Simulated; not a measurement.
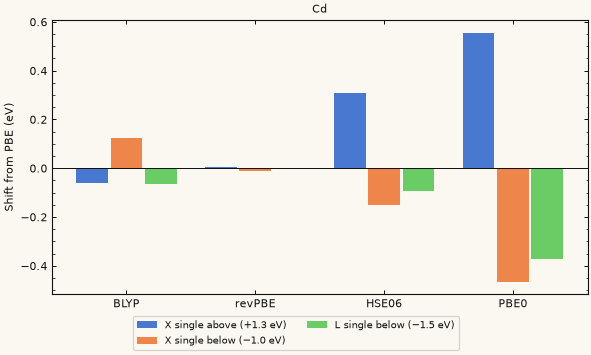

Levels near the Fermi level of fcc Cd, space group Fm-3m, 1 atom in the primitive cell (cubic a = 4.436 Å), a metal, by five methods on one cell, as shifts from PBE. Each level is counted from the Fermi level of its run and named by k point, degeneracy (spin aside) and side; the legend gives its PBE energy.

> Which method departs most from PBE, and how?

PBE0: it moves X single above by +0.56 eV, X single below by −0.47 eV and L single below by −0.37 eV. Exact exchange pushes filled levels down from the Fermi level and so widens the occupied bands.

```csv
method,X single above (eV),X single below (eV),L single below (eV)
BLYP,1.19,−0.83,−1.52
PBE,1.25,−0.95,−1.45
revPBE,1.26,−0.96,−1.45
HSE06,1.56,−1.10,−1.55
PBE0,1.81,−1.42,−1.83
```

Settings. BLYP: BLYP with D4 dispersion, built-in PAW, 10×10×10 k mesh, 420 eV cutoff, Fermi-Dirac smearing of 0.025 eV. PBE: built-in PAW, 10×10×10 k mesh, 420 eV cutoff, Fermi-Dirac smearing of 0.05 eV. revPBE: built-in PAW, 10×10×10 k mesh, 420 eV cutoff, Gaussian smearing of 0.1 eV. HSE06: built-in PAW, 6×6×6 k mesh in the self-consistent step, 420 eV cutoff, Fermi-Dirac smearing of 0.05 eV. PBE0: built-in PAW, 6×6×6 k mesh in the self-consistent step, 420 eV cutoff, Fermi-Dirac smearing of 0.05 eV. No run carries moments or holds spin-orbit coupling.

This isn't the form of Cd at room conditions, which is hcp. BLYP, revPBE, HSE06 and PBE0: the PAW data sets were made with another functional. BLYP, PBE and revPBE: the k mesh is thin for a metal, so its Fermi level is uncertain. HSE06 and PBE0: the k mesh is coarse, so the values aren't converged, least of all with exact exchange. PBE0: unscreened exact exchange wrongly thins out the states at the Fermi level of a metal. The meshes or smearings differ, which moves the Fermi levels.

Timing: 5 timed runs behind this took 0.77 to 5.9 s of wall time each (median 5.4 s), on 1 to 2 threads of various Arm Neoverse and Intel Xeon processors. Among them: revPBE single point, 0.77 s on 2 threads; PBE single point, 1.2 s on one thread; BLYP+D4 single point, 5.9 s on one thread. Launch command of the longest: `dft run input.yaml --threads 1 --pin off --max-ram 2560MiB --backend cpu --events-out ev --progress --plain --runs-dir out`. The times give a sense of scale, and aren't a controlled comparison. The hosts were shared, and the program was a development build.
